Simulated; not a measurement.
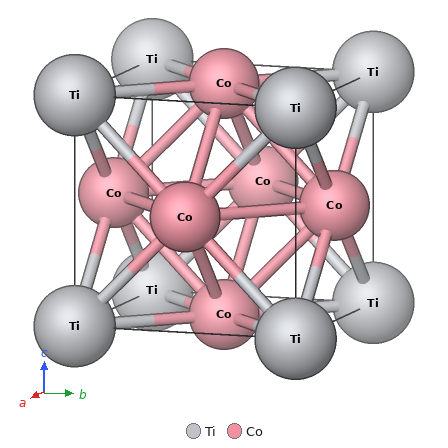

System: a slab cut from TiCo₃ (slab content Ti₅Co₁₅), space group Pm-3m (No. 221). The picture shows the bulk cell.

Structure:
```yaml
crystal:
  lattice:
    - [3.60470, 0.00000, 0.00000]
    - [0.00000, 3.60470, 0.00000]
    - [0.00000, 0.00000, 3.60470]
  atoms:
    - { symbol: Ti, position: [0.00000, 0.00000, 0.00000] }
    - { symbol: Co, position: [0.00000, 0.50000, 0.50000] }
    - { symbol: Co, position: [0.50000, 0.00000, 0.50000] }
    - { symbol: Co, position: [0.50000, 0.50000, 0.00000] }
```

One of the inputs:
```
crystal:
  lattice:
    - [3.6047343588, 0.0, 0.0]
    - [0.0, 5.097864219, 0.0]
    - [0.0, 0.0, 26.4701944927]
  atoms:
    - { symbol: Co, position: [0.5, 0.25, 0.2833375479], spin: 1.22 }
    - { symbol: Co, position: [0.5, 0.75, 0.2833375479], spin: 1.22 }
    - { symbol: Ti, position: [0.0, 0.5, 0.3314847595], spin: -0.43 }
    - { symbol: Co, position: [0.0, 0.0, 0.3314847595], spin: 1.22 }
    - { symbol: Co, position: [0.5, 0.75, 0.3796319711], spin: 1.22 }
    - { symbol: Co, position: [0.5, 0.25, 0.3796319711], spin: 1.22 }
    - { symbol: Ti, position: [0.0, 0.0, 0.4277791826], spin: -0.43 }
    - { symbol: Co, position: [0.0, 0.5, 0.4277791826], spin: 1.22 }
    - { symbol: Co, position: [0.5, 0.25, 0.4759263942], spin: 1.22 }
    - { symbol: Co, position: [0.5, 0.75, 0.4759263942], spin: 1.22 }
    - { symbol: Ti, position: [0.0, 0.5, 0.5240736058], spin: -0.43 }
    - { symbol: Co, position: [0.0, 0.0, 0.5240736058], spin: 1.22 }
    - { symbol: Co, position: [0.5, 0.75, 0.5722208174], spin: 1.22 }
    - { symbol: Co, position: [0.5, 0.25, 0.5722208174], spin: 1.22 }
    - { symbol: Ti, position: [0.0, 0.0, 0.6203680289], spin: -0.43 }
    - { symbol: Co, position: [0.0, 0.5, 0.6203680289], spin: 1.22 }
    - { symbol: Co, position: [0.5, 0.25, 0.6685152405], spin: 1.22 }
    - { symbol: Co, position: [0.5, 0.75, 0.6685152405], spin: 1.22 }
    - { symbol: Ti, position: [0.0, 0.5, 0.7166624521], spin: -0.43 }
    - { symbol: Co, position: [0.0, 0.0, 0.7166624521], spin: 1.22 }
basis:
  ecutwfc: 420
kpoints:
  mp_grid: { grid: [10, 7, 1] }
hamiltonian:
  xc: pbe
scf:
  occupations: { method: gaussian, width: 0.1 }
output:
  forces: true
  eigenvalues: true
  populations: true
  write_density: true
  write_potential: true
  elf: true
  volumetric_format: npy
magnetization:
  spin_polarized: true
relax:
  adjacent_minimum: "off"
  f_tol: 0.02
  max_steps: 60
efield:
  axis: 3
  dipole_correction: true
  ramp_width: 0.04
checkpoint:
  read: start.run
  write: ck
  compress: false
  write_wavefunctions: false
  write_every: 100000
```

Command:
```bash
dft run input.yaml --threads 4 --pin off --max-ram 10240MiB --backend cpu --events-out ev --progress --plain --runs-dir out
```

How it was computed, with an electronic-structure code: spacing and rumpling of the atomic planes of a slab cut from the relaxed bulk cell along the Miller plane (conventional indices), bottom to top, after all atoms relax, plane waves with PAW datasets, Γ-centred k mesh. Level: PBE, collinear spin.

- space group in which the indices count: 221
- Miller index h: 1
- Miller index k: 1
- Miller index l: 0
- top plane: TiCo
- bottom plane: Co
- planes: 10
- surface cell: (1, 1)
- slab thickness as cut: 11.47 Å
- vacuum: 15 Å
- surface area: 18.38 Å²
- surface a: 3.605 Å
- surface b: 5.098 Å
- surface angle: 90 °
- slab atoms: 20
- wave cutoff: 420 eV
- k mesh: 10×7×1
- occupations: Gaussian
- smearing width: 0.1 eV
- boundary: dipole corrected

What does the calculation give for the spacing change of each pair of planes? The cases: 1–2; 2–3; 3–4; 4–5; 5–6; 6–7; 7–8; 8–9; 9–10.

The least value, −0.193 Å, is that of 9–10, and the largest, 0.038 Å, that of 8–9.

```tsv
pair of planes	spacing change (Å)	spacing to next (Å)	content of the two planes
1–2	-0.162	1.112	Co2 and TiCo
2–3	0.021	1.295	TiCo and Co2
3–4	0.013	1.287	Co2 and TiCo
4–5	-0.001	1.274	TiCo and Co2
5–6	-0.008	1.266	Co2 and TiCo
6–7	0.008	1.282	TiCo and Co2
7–8	0.002	1.276	Co2 and TiCo
8–9	0.038	1.312	TiCo and Co2
9–10	-0.193	1.081	Co2 and TiCo
```

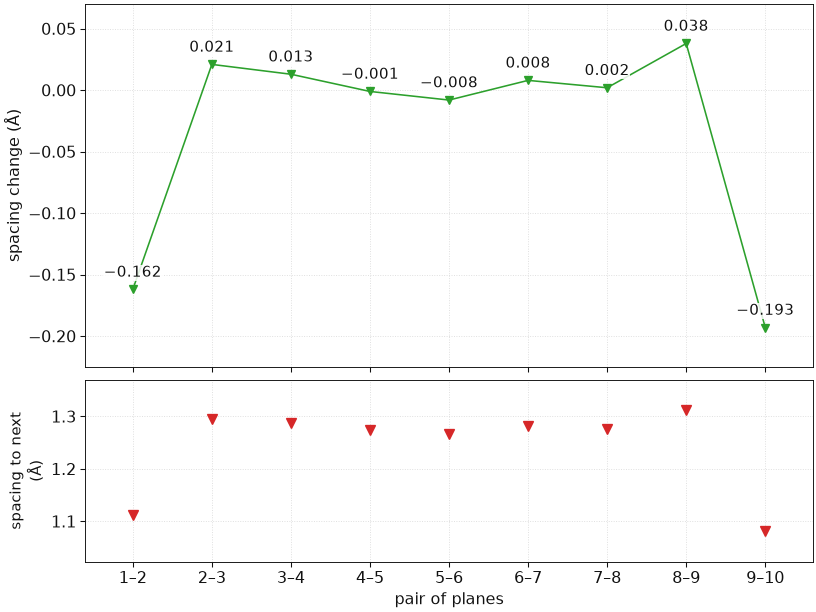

Caveats: k mesh lowers the symmetry; xc potential rough in thin density.

Wall time of the runs, where recorded: PBE single point (2 runs, 4 to 20 atoms), 14 s to 2.7 min each; PBE relaxation (20 atoms), 11 min. They ran on 4 threads of AMD EPYC 9R45 (Zen 5). This isn't a like-for-like benchmark. The hosts were shared with other jobs. The program was a development build.
